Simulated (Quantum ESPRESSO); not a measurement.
**Energy of TaTi along an even scaling of the cell**

System: TaTi (2 atoms in the cell).
Method: Kohn-Sham DFT of a periodic cell, r2SCAN, SG15 PBE 1.2, no spin polarisation (Quantum ESPRESSO 7.5).

The 7 runs differ only in the geometry, by an even scaling of the cell at fixed fractional positions. The structure derives from a Materials Project entry.

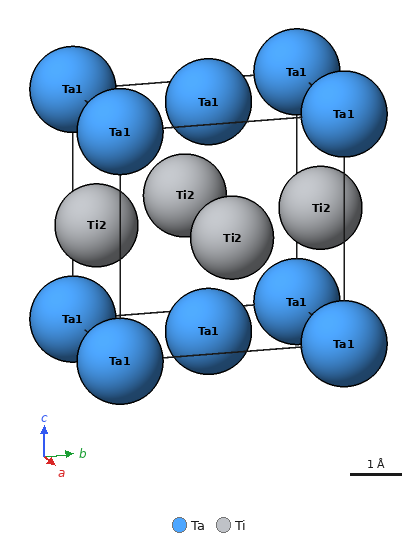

Figure 1. The structure of run 4 (spheres-only view of the cell 2 times as large as that of the calculation, set on its symmetry axes, seen slightly off an axis; atoms are numbered from 1 in the order of the input). An atom can appear more than once, as a periodic image.

### Input of run 4
```
&CONTROL
  calculation = 'scf'
  prefix = 'pwscf'
  outdir = './tmp'
  pseudo_dir = './pseudo'
  tprnfor = .true.
  tstress = .true.
  disk_io = 'nowf'
/
&SYSTEM
  ibrav = 0
  nat = 2
  ntyp = 2
  ecutwfc = 75
  nbnd = 28
  input_dft = 'r2scan'
  occupations = 'smearing'
  smearing = 'fd'
  degauss = 0.00367493
  nosym = .true.
  nr1 = 32
  nr2 = 32
  nr3 = 60
/
&ELECTRONS
  conv_thr = 1d-08
  electron_maxstep = 120
  mixing_beta = 0.5
/
ATOMIC_SPECIES
Ta   180.9479 Ta_ONCV_PBE-1.2.upf
Ti    47.8670 Ti_ONCV_PBE-1.2.upf
CELL_PARAMETERS angstrom
   1.6328756750   -2.2974926500    0.0000000000
   1.6328756750    2.2974926500    0.0000000000
   0.0000000000    0.0000000000    4.6841286900
ATOMIC_POSITIONS crystal
Ta     0.0000000000    0.0000000000    0.0000000000
Ti     0.5000000000    0.5000000000    0.5000000000
K_POINTS automatic
6 6 3 0 0 0
```

Command:
```bash
OMP_NUM_THREADS=1 mpirun -n 2 pw.x -nk 2 -in pw.in > pw.out
```

Run 5 differs from it as follows:
```diff
-   1.6328756750   -2.2974926500    0.0000000000
-   1.6328756750    2.2974926500    0.0000000000
-   0.0000000000    0.0000000000    4.6841286900
+   1.6436897363   -2.3127082765    0.0000000000
+   1.6436897363    2.3127082765    0.0000000000
+   0.0000000000    0.0000000000    4.7151503139
```

### Results, with one run withheld

```tsv
run	volume per atom (Å³)	free energy per atom, from the lowest run given (meV)	pressure (GPa)
1	16.518	8.71	5.30
2	16.870	0.78	1.91
3	17.221	0.00	−1.22
4	17.573	5.84	−4.13
5	17.924	?	?
6	18.276	35.46	−9.32
7	18.627	58.38	−11.61
```

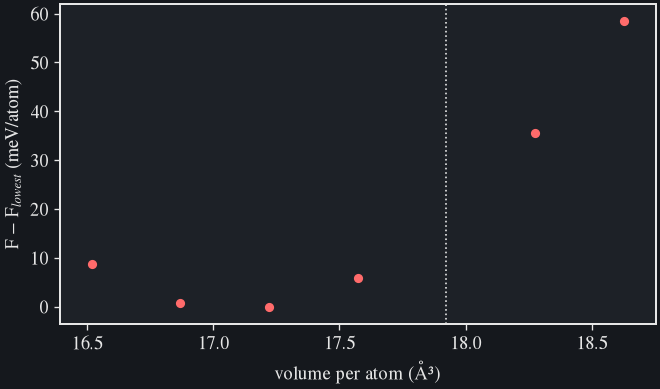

Figure 2. Free energy per atom of the runs given; the dotted line marks run 5.

Estimate the energy of run 5 from the others.

A cubic polynomial in V^(−2/3) (the Birch–Murnaghan form), fitted to the 6 runs given, misses them by at most 0.01 meV per atom. With x = V^(−2/3) − 0.14842 Å⁻², it reads F = 3.8618 − 3768.4 x + 8.2142e+05 x² − 3.6708e+06 x³ (meV per atom). At run 5 it gives 17.78 meV per atom, and the run itself gives 17.80. The slope of the fit gives a pressure −dF/dV of −6.78 GPa there, and the run prints −6.82 GPa. The fit has its minimum at 17.085 Å³ per atom, where V d²F/dV² gives 151 GPa. Cell shape and fractional positions are held, so this is the stiffness under even scaling; the relaxed bulk modulus wasn't computed.

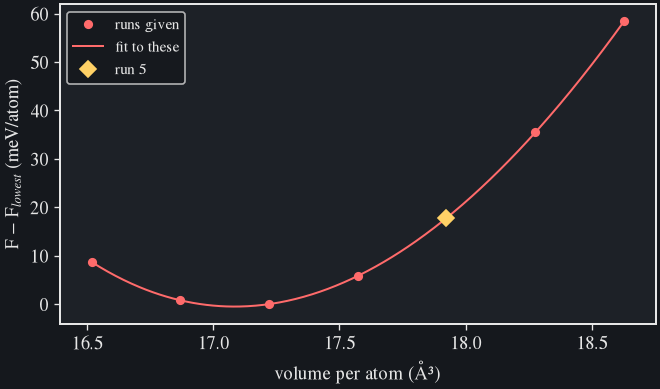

Figure 3. The fit and the withheld run.

### Some lines of the output (run 5)
```
[...]
     total energy              =    -610.76419638 Ry
     total energy              =    -610.78224313 Ry
     total energy              =    -610.78666529 Ry
     total energy              =    -610.78656897 Ry
     total energy              =    -610.78634035 Ry
     total energy              =    -610.78668397 Ry
     total energy              =    -610.78668539 Ry
     total energy              =    -610.78668516 Ry
     total energy              =    -610.78668540 Ry
     the Fermi energy is    21.0916 ev
!    total energy              =    -610.78668540 Ry
     The total energy is F=E-TS. E is the sum of the following terms:
     Computing stress (Cartesian axis) and pressure
          total   stress  (Ry/bohr**3)                   (kbar)     P=      -68.19
```

Notes: Further notes kept with the run: potentials made for another functional. Notes on the run: SCF correction compared to forces is large. Points of doubt noted for this run: coarse mesh; potentials made for another functional. Spin–orbit coupling is left out, which matters for Ta.

Run times: 7 timed runs behind this (r2SCAN single point; inputs of 2 atoms) took 1.7 to 2 min of wall time each (median 1.9 min), on 2 MPI ranks of Arm Neoverse V2. The hosts were shared with other jobs.
